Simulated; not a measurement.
# Run report: Ga₈As₈SO₂, geometry relaxation (part 2 of 3)

The same run, continued: Ga₈As₈SO₂ (slab, 19 atoms in the cell); DFT PBE+D3(BJ), scalar-relativistic, plane waves, PAW, no spin polarisation; cutoff 420 eV, 2×2×1 k-mesh, Gaussian smearing of 0.05 eV. The structure derives from an entry of the Crystallography Open Database. The input holds or restrains some coordinates. Forces given for the steps count only the free coordinates. It belongs to a series of runs on one base structure; here: 1 SO2 a cell, flat, over a bridge Ga-As site.

Geometry of the input (Å; fractional positions):
```
8.0267  0.0000  0.0000
-4.0134  6.9513  0.0000
0.0000  0.0000  22.0961
As 0.5000  0.0000  0.3621
As 0.5000  0.5000  0.3621
As 0.0000  0.0000  0.3621
As 0.0000  0.5000  0.3621
Ga 0.1667  0.8333  0.3991
Ga 0.1667  0.3333  0.3991
Ga 0.6667  0.8333  0.3991
Ga 0.6667  0.3333  0.3991
As 0.6667  0.8333  0.5214
As 0.6667  0.3333  0.5214
As 0.1667  0.8333  0.5214
As 0.1667  0.3333  0.5214
Ga 0.3333  0.6667  0.5471
Ga 0.3333  0.1667  0.5471
Ga 0.8333  0.6667  0.5471
Ga 0.8333  0.1667  0.5471
O  0.2500  0.2500  0.6494
S  0.1998  0.3868  0.6494
O  0.3366  0.5738  0.6494
```

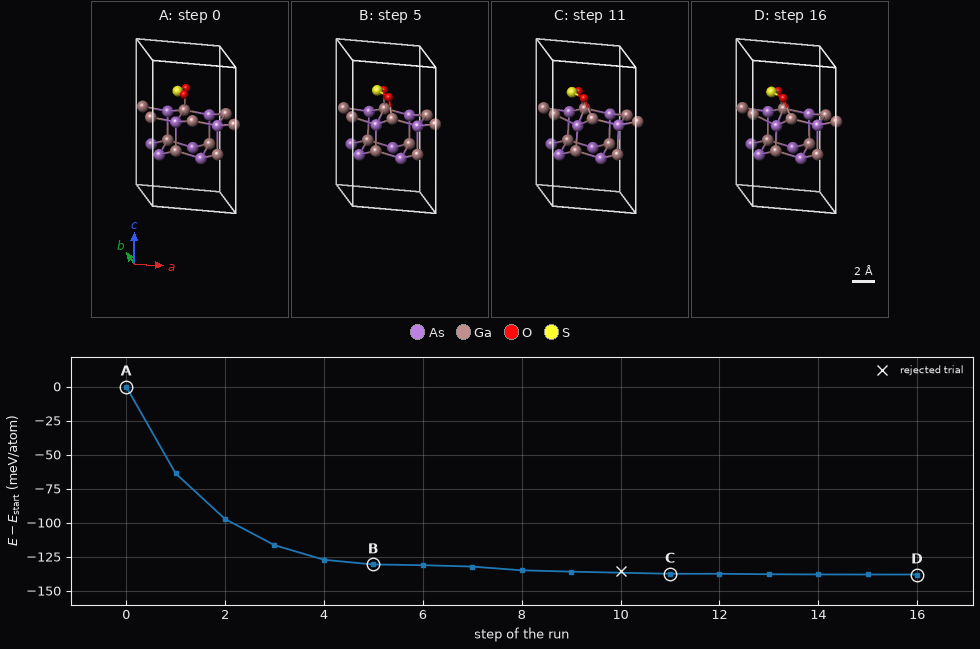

Fig. 1: Frames of the restrained relaxation (ball-and-stick view of the cell of the calculation, with the vacuum cut short (origin shifted), seen slightly off an axis) above the curves, on which the letters mark them (the first geometry is step 0 here and step 1 in the log).

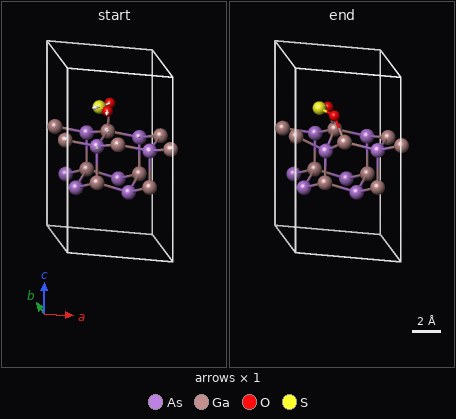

Fig. 2: Before (left) and after (right) the restrained relaxation, at one scale (ball-and-stick view of the cell of the calculation, with the vacuum cut short (origin shifted), seen slightly off an axis). The white arrows give the displacements, at true length. The atom that moves furthest is O19 (0.78 Å). By element the largest moves are O 0.78 Å, S 0.70 Å, As 0.35 Å, Ga 0.34 Å. The cell doesn't change. Among the contacts that change: Ga14–O17 2.540 → 2.019 Å, Ga13–O19 2.384 → 2.019 Å, Ga6–As12 2.702 → 2.353 Å, O17–S18 1.346 → 1.574 Å. Among the angles that change: Ga13–O19–S18 102.6° → 125.9°, As9–Ga13–O19 102.5° → 124.2°, Ga13–As12–Ga16 114.5° → 98.6°. After 16 geometry steps the energy has fallen by 138 meV per atom. The largest force component goes from 11 to 0.0036 eV/Å. The line search rejected the trial step at point 10 (counted from 0) and went back. (Atoms are counted from 1 in the order of the input.)

```
WARN: The output density's exchange-correlation potential varies sharply where the density is thin. Do not read a vacuum level from v_tot or v_xc, or from such a field of the output density. On a cell that repeats whose density bears no net charge and no dipole along the vacuum's axis use v_es (v_loc + v_h of the components); under efield.dipole_correction with no amplitude use v_es + v_field, which holds any external_charges[].barrier, or the levels of the report's work_function block, which leave it out; under a non-zero efield.amplitude the vacuum is tilted and has no level; on a cell that repeats and bears such a dipole with no correction it is tilted too, and efield.dipole_correction with no amplitude gives each side of its ramp a level where efield: is served; in a cell that repeats whose density bears a net charge (total_charge, or a fill off its count) it is curved and has none; of a slab under crystal.periodic whose density bears no net charge use v_es, which has a level on each side, short of where the two are joined; of another it falls or rises all the way out and has none; of a slab beside external_charges read slab_vacuum_level instead, which it has where they leave it neutral. The grid or the basis barely resolves most such structure, and the values can differ between equally converged runs; as a rule a tighter scf.convergence.dr2_threshold does not remove it. Where the density itself ripples (under the LDA too) a higher basis.ecutwfc lessens it. The files hold the spikes' plane waves up to the density's cutoff. Files: v_tot_of_output_density and the like, and their columns of v_z.tsv (output.write_potential); v_xc_of_output_density and the like, and their columns of v_comp_z.tsv (output.write_potential_components). Measured: with its Gaussian average of σ = 0.25 Å subtracted twice, the exchange-correlation potential is over 0.1 eV at 45 of the grid points where the equally averaged density (valence and model cores) is under 1e-3 e/Å³, and 0.155 eV at the most among them, at an averaged density of 9.5e-4 e/Å³. The input density's (outcome.potential() and, of a run that writes arrays, v_tot and v_xc) is over 0.1 eV, so measured, at 52 points of its own thin density, 0.156 eV at the most. See output.write_potential in the manual, Limitations
SCF converged after 7 iterations
Free energy (F): -71152.607104 eV
Harris-Foulkes:  -71152.607104 eV  (|F-HF|=6.58e-8)
Internal energy: -71152.584114 eV  (E = F + TS)
E sigma→0 (E₀):  -71152.595609 eV
Entropy (-TS):   -0.022989 eV (-1.210 meV/atom)
Fermi energy:    -1.198274 eV
Dipole field:    D = 0.029360 V/Å  (p = 0.200042 e·Å, saw-weighted, corrected)
Work function:   Φ+ = 5.1426 eV   Φ− = 5.7913 eV
Levels:          The Fermi level and band energies are counted from a zero that moves with the ramp; work functions are not
--- Per-component energies (eV) ---
  E_band       = -4677.330422
  E_kinetic    = 2196.779874
  E_local      = -196204.963531  (includes V_loc(G=0)·N_el)
  E_nonlocal   = -1844.131365
  E_hartree    = 97018.350135
  E_xc         = -1421.760407
  E_vxc        = -1360.435718  (∫ρ·V_xc dr)
  E_paw        = -31506.403348  (= ΣΔE_a)
  E_vpaw       = -1506.768639  (= ΣTr[D̂ρ^β])
  E_aug_tail   = 0.003925  (compensation charges beyond the density's cutoff)
  E_efield     = 0.002937  (sawtooth field / dipole correction)
  E_vefield    = 5.527021  (∫n·V_field dr)
  E_ewald      = 60613.274417
  E_disp       = -3.736750  (pairwise vdW)
  E_smearing   = -0.022989  (= −TS)
  E_closure    = 0.000000  (closes the sum)
  Σ components = -71152.607104   (vs F -71152.607104, Δ=0.00e0)
--- Forces (eV/Å), atoms counted from 1 ---
  atom   1  As     0.07894131     0.04556619    -0.22157214
  atom   2  As     0.11557261     0.06672694    -0.23563969
  atom   3  As     0.03259146    -0.12246850    -0.37885947
  atom   4  As    -0.08977079     0.08946718    -0.37885048
  atom   5  Ga    -0.08694278    -0.05017513     0.53509710
  atom   6  Ga    -0.07046005    -0.04069397    -0.45626827
  atom   7  Ga    -0.00699436     0.03806986     0.56786284
  atom   8  Ga     0.02947281    -0.02507591     0.56783846
  atom   9  As    -0.00030657     0.00058683     0.00152977
  atom  10  As     0.00042862    -0.00056160     0.00156421
  atom  11  As     0.00060976     0.00031835    -0.00033065
  atom  12  As    -0.00033159    -0.00015422     0.00070271
  atom  13  Ga    -0.00095552    -0.00077126     0.00111276
  atom  14  Ga    -0.00111071    -0.00045605     0.00109323
  atom  15  Ga     0.00004971     0.00006190    -0.00188406
  atom  16  Ga    -0.00170115    -0.00104796    -0.00170170
  atom  17  O      0.00302704    -0.00189104    -0.00128195
  atom  18  S     -0.00212819    -0.00110653     0.00076578
  atom  19  O     -0.00001767     0.00358979    -0.00114025
  max |Σ_I F_I| component: 3.82e-5 eV/Å
--- Band table (eV) ---
  k-point 0: bands = ["-36.1547", "-36.1499", "-36.1492", "-36.1477", "-36.1465", "-36.1460", "-36.1453", "-36.1425", "-36.1380", "-36.1333", "-36.1329", "-36.1320", "-36.1318", "-36.1301", "-36.1298", "-36.0244", "-36.0233", "-36.0087", "-36.0042", "-35.9968", "-35.7658", "-35.7653", "-35.7506", "-35.7481", "-35.7294", "-35.7260", "-35.7175", "-35.7145", "-35.7125", "-35.7037", "-35.6594", "-35.6584", "-35.6574", "-35.6570", "-35.6047", "-35.6046", "-35.6034", "-35.6031", "-35.5880", "-35.5876", "-23.1392", "-21.1961", "-16.0576", "-15.9951", "-15.9903", "-15.9798", "-15.9381", "-15.9249", "-15.9020", "-15.8587", "-15.8561", "-15.8483", "-15.8299", "-15.8213", "-15.8170", "-15.8073", "-15.7944", "-15.7817", "-15.7741", "-15.7718", "-15.7393", "-15.7246", "-15.5075", "-15.4972", "-15.4899", "-15.4898", "-15.4488", "-15.4318", "-15.4307", "-15.4211", "-15.4178", "-15.4142", "-15.4024", "-15.3997", "-15.3850", "-15.3822", "-15.3730", "-15.3692", "-15.3559", "-15.3474", "-15.3399", "-15.3367", "-13.0676", "-12.7394", "-12.0199", "-11.6761", "-11.4044", "-11.3745", "-10.7514", "-10.7192", "-10.6896", "-9.1120", "-8.2423", "-7.4963", "-7.2870", "-7.0293", "-7.0107", "-6.9230", "-6.8761", "-6.7794", "-5.4171", "-4.9139", "-4.5365", "-4.3687", "-3.4682", "-3.1631", "-3.1077", "-3.0618", "-3.0012", "-2.8954", "-2.4539", "-2.2572", "-2.2516", "-2.2320", "-2.1718", "-1.7854", "-1.7850", "-1.6424", "-1.4421", "-1.1445", "-0.9136", "-0.8773", "-0.0319", "0.4332", "0.4903", "0.7143", "0.8708", "1.0240", "1.1657", "1.2178", "1.5560", "1.5945", "1.8300", "2.2446", "2.4058", "2.4631", "2.9320", "3.5335", "3.5449", "3.5923", "3.7992", "3.9022", "3.9575", "3.9966", "4.0829", "4.7367"]
  k-point 1: bands = ["-36.1546", "-36.1496", "-36.1495", "-36.1477", "-36.1462", "-36.1459", "-36.1456", "-36.1425", "-36.1380", "-36.1332", "-36.1330", "-36.1319", "-36.1318", "-36.1300", "-36.1298", "-36.0244", "-36.0233", "-36.0087", "-36.0042", "-35.9968", "-35.7658", "-35.7652", "-35.7506", "-35.7481", "-35.7294", "-35.7260", "-35.7175", "-35.7145", "-35.7125", "-35.7037", "-35.6589", "-35.6589", "-35.6572", "-35.6572", "-35.6046", "-35.6046", "-35.6032", "-35.6032", "-35.5878", "-35.5878", "-23.1391", "-21.1964", "-16.0564", "-15.9927", "-15.9884", "-15.9771", "-15.9329", "-15.9217", "-15.8980", "-15.8739", "-15.8498", "-15.8457", "-15.8397", "-15.8180", "-15.8145", "-15.8112", "-15.7928", "-15.7845", "-15.7787", "-15.7711", "-15.7419", "-15.7260", "-15.4997", "-15.4942", "-15.4871", "-15.4793", "-15.4526", "-15.4354", "-15.4349", "-15.4202", "-15.4168", "-15.4159", "-15.4053", "-15.4026", "-15.3810", "-15.3790", "-15.3745", "-15.3725", "-15.3512", "-15.3495", "-15.3451", "-15.3442", "-12.8822", "-12.4574", "-12.3024", "-11.5878", "-11.4999", "-11.4749", "-11.4334", "-10.7339", "-10.7273", "-8.9820", "-8.2202", "-7.3714", "-6.9156", "-6.8027", "-6.5225", "-6.5082", "-5.9033", "-5.7915", "-5.2832", "-4.9422", "-4.7359", "-4.4955", "-4.3360", "-4.0000", "-3.9094", "-3.5989", "-3.5598", "-3.4496", "-3.3089", "-3.1740", "-3.0056", "-2.5079", "-2.4526", "-1.8973", "-1.7013", "-1.6492", "-1.6155", "-1.3100", "-1.2975", "-1.2215", "0.6774", "0.7594", "0.9907", "1.3457", "1.5085", "1.6318", "2.0995", "2.2591", "2.4578", "2.5180", "3.1974", "3.2273", "3.4961", "3.7431", "3.8495", "3.9629", "4.0726", "4.1311", "4.3571", "4.4587", "4.6005", "4.6274", "4.7008", "4.7638"]
  k-point 2: bands = ["-36.1546", "-36.1499", "-36.1492", "-36.1476", "-36.1464", "-36.1461", "-36.1455", "-36.1425", "-36.1380", "-36.1333", "-36.1329", "-36.1320", "-36.1318", "-36.1301", "-36.1298", "-36.0244", "-36.0233", "-36.0087", "-36.0042", "-35.9968", "-35.7658", "-35.7652", "-35.7506", "-35.7481", "-35.7294", "-35.7260", "-35.7175", "-35.7145", "-35.7125", "-35.7037", "-35.6594", "-35.6585", "-35.6574", "-35.6571", "-35.6047", "-35.6046", "-35.6034", "-35.6031", "-35.5880", "-35.5876", "-23.1391", "-21.1961", "-16.0562", "-15.9919", "-15.9889", "-15.9795", "-15.9371", "-15.9208", "-15.8977", "-15.8646", "-15.8598", "-15.8429", "-15.8293", "-15.8234", "-15.8198", "-15.8048", "-15.7914", "-15.7870", "-15.7759", "-15.7726", "-15.7432", "-15.7268", "-15.5020", "-15.4938", "-15.4835", "-15.4799", "-15.4542", "-15.4324", "-15.4292", "-15.4278", "-15.4201", "-15.4175", "-15.4062", "-15.3973", "-15.3848", "-15.3791", "-15.3705", "-15.3680", "-15.3568", "-15.3536", "-15.3442", "-15.3403", "-12.9562", "-12.4582", "-12.1954", "-11.6210", "-11.5094", "-11.4416", "-11.4182", "-10.7596", "-10.7037", "-9.0792", "-8.2262", "-7.3550", "-6.9465", "-6.7451", "-6.5293", "-6.4874", "-5.9052", "-5.7275", "-5.0390", "-5.0119", "-4.9286", "-4.4704", "-4.3405", "-4.0820", "-3.8535", "-3.5902", "-3.5464", "-3.5344", "-3.3790", "-3.2112", "-2.9640", "-2.4635", "-2.3597", "-1.9162", "-1.7296", "-1.6780", "-1.6138", "-1.3008", "-1.2557", "-1.1989", "0.5603", "0.7845", "1.1468", "1.2065", "1.5081", "1.6287", "2.1975", "2.3261", "2.3351", "2.6680", "2.9908", "3.1219", "3.3452", "3.7258", "3.9759", "4.0304", "4.0364", "4.2651", "4.3567", "4.4842", "4.4955", "4.6289", "4.7052", "4.7666"]
  k-point 3: bands = ["-36.1546", "-36.1496", "-36.1495", "-36.1477", "-36.1462", "-36.1459", "-36.1456", "-36.1425", "-36.1380", "-36.1332", "-36.1330", "-36.1319", "-36.1318", "-36.1300", "-36.1298", "-36.0244", "-36.0233", "-36.0087", "-36.0042", "-35.9968", "-35.7658", "-35.7652", "-35.7506", "-35.7481", "-35.7294", "-35.7260", "-35.7175", "-35.7145", "-35.7125", "-35.7037", "-35.6589", "-35.6589", "-35.6572", "-35.6572", "-35.6046", "-35.6046", "-35.6032", "-35.6032", "-35.5878", "-35.5878", "-23.1391", "-21.1964", "-16.0564", "-15.9927", "-15.9884", "-15.9771", "-15.9329", "-15.9217", "-15.8980", "-15.8739", "-15.8498", "-15.8457", "-15.8396", "-15.8180", "-15.8145", "-15.8112", "-15.7928", "-15.7845", "-15.7787", "-15.7711", "-15.7419", "-15.7260", "-15.4997", "-15.4942", "-15.4871", "-15.4793", "-15.4526", "-15.4354", "-15.4349", "-15.4202", "-15.4168", "-15.4159", "-15.4053", "-15.4026", "-15.3810", "-15.3790", "-15.3745", "-15.3725", "-15.3512", "-15.3495", "-15.3451", "-15.3442", "-12.8822", "-12.4574", "-12.3024", "-11.5878", "-11.4999", "-11.4749", "-11.4334", "-10.7339", "-10.7273", "-8.9820", "-8.2202", "-7.3714", "-6.9156", "-6.8027", "-6.5225", "-6.5082", "-5.9033", "-5.7915", "-5.2832", "-4.9422", "-4.7358", "-4.4955", "-4.3360", "-4.0000", "-3.9094", "-3.5989", "-3.5598", "-3.4495", "-3.3089", "-3.1739", "-3.0057", "-2.5079", "-2.4526", "-1.8973", "-1.7013", "-1.6493", "-1.6155", "-1.3100", "-1.2975", "-1.2215", "0.6774", "0.7594", "0.9907", "1.3458", "1.5085", "1.6318", "2.0994", "2.2591", "2.4577", "2.5180", "3.1974", "3.2273", "3.4961", "3.7431", "3.8495", "3.9630", "4.0726", "4.1311", "4.3571", "4.4587", "4.6005", "4.6274", "4.7008", "4.7638"]
--- Relaxed structure (17 steps of the walk, 16 accepted, 0 SCFs on fresh bases) ---
  F+E_penalty+E_count = -71152.60710361 eV   max|allowed force component| = 3.590e-3 eV/Å
  atoms:
    - { symbol: As, position: [0.5, 0.0, 0.3620546076] }
    - { symbol: As, position: [0.5, 0.5, 0.3620546076] }
    - { symbol: As, position: [0.0, 0.0, 0.3620546076] }
    - { symbol: As, position: [0.0, 0.5, 0.3620546076] }
    - { symbol: Ga, position: [0.16666666670000002, 0.8333333333000001, 0.39913003420000004] }
    - { symbol: Ga, position: [0.16666666669999997, 0.3333333333, 0.39913003420000004] }
    - { symbol: Ga, position: [0.6666666667000001, 0.8333333333000001, 0.39913003420000004] }
    - { symbol: Ga, position: [0.6666666667000001, 0.3333333333, 0.39913003420000004] }
    - { symbol: As, position: [0.6649985284534662, 0.8424508288747065, 0.5242429227566899] }
    - { symbol: As, position: [0.6649977514202594, 0.3225523429441526, 0.5242424106741389] }
    - { symbol: As, position: [0.1718097584754393, 0.8359089669604421, 0.5196117083755445] }
    - { symbol: As, position: [0.17459277959412164, 0.3372977741054916, 0.5055695407456718] }
    - { symbol: Ga, position: [0.3209900135024658, 0.6488929015826995, 0.5551208414905136] }
    - { symbol: Ga, position: [0.3209919505899441, 0.17210460985902695, 0.555122280164631] }
    - { symbol: Ga, position: [0.8303762916610722, 0.6651903127615231, 0.5414222249784773] }
    - { symbol: Ga, position: [0.8637698099357212, 0.181888038455243, 0.5593866017896365] }
    - { symbol: O, position: [0.23188166486928188, 0.2054688729966683, 0.6373701796527652] }
    - { symbol: S, position: [0.10867633698725537, 0.3043402045185951, 0.6504993427826112] }
    - { symbol: O, position: [0.23186892630630773, 0.5264165915360312, 0.6373680425555908] }
```

Trajectory as extended XYZ (Å, eV, eV/Å), 11 of the 17 frames kept, from step=1 to step=17:
```
19
Lattice="8.0267 0.0000 0.0000 -4.0134 6.9513 0.0000 0.0000 0.0000 22.0961" Properties=species:S:1:pos:R:3:forces:R:3 step=1 energy=-71149.98504
As    4.0134    0.0000    8.0000   -0.0179   0.0029   0.1971
As    2.0067    3.4757    8.0000   -0.0080  -0.0023   0.1428
As    0.0000    0.0000    8.0000   -0.0104  -0.0034   0.0730
As   -2.0067    3.4757    8.0000   -0.0348   0.0222   0.0325
Ga   -2.0067    5.7928    8.8192   -0.0345  -0.0473  -0.0853
Ga    0.0000    2.3171    8.8192   -0.0816  -0.0273   0.1426
Ga    2.0067    5.7928    8.8192    0.0761   0.0371  -0.0600
Ga    4.0134    2.3171    8.8192    0.0661   0.0380  -0.1158
As    2.0067    5.7928   11.5211    0.1404   0.0708  -0.2061
As    4.0134    2.3171   11.5211    0.0946   0.0784  -0.1119
As   -2.0067    5.7928   11.5211   -0.1164  -0.0741  -0.0620
As    0.0000    2.3171   11.5211   -0.5039   0.0299  -1.0316
Ga    0.0000    4.6342   12.0897    0.0551   0.2795  -0.1468
Ga    2.0067    1.1586   12.0897    0.0494  -0.0922   0.2445
Ga    4.0134    4.6342   12.0897    0.0061   0.0449   0.0565
Ga    6.0200    1.1586   12.0897   -0.0049  -0.0588  -0.0854
O     1.0033    1.7378   14.3497    8.1910  -7.3635   0.5672
S     0.0512    2.6887   14.3497  -11.1330  -3.8119   0.3957
O     0.3986    3.9887   14.3497    3.2670  10.8775   0.0528
```

Time and hardware: the PBE+D3(BJ) relaxation behind this (19 atoms in its input) took 5.9 min (wall time) on 4 threads of Intel Xeon Platinum 8175M (Skylake/Cascade Lake), with a peak memory of 3.5 GiB. The command was `dft run input.yaml --threads 4 --pin off --max-ram 10240MiB --backend cpu --events-out ev --progress --plain --runs-dir out`. The host was shared, and the program was a development build.
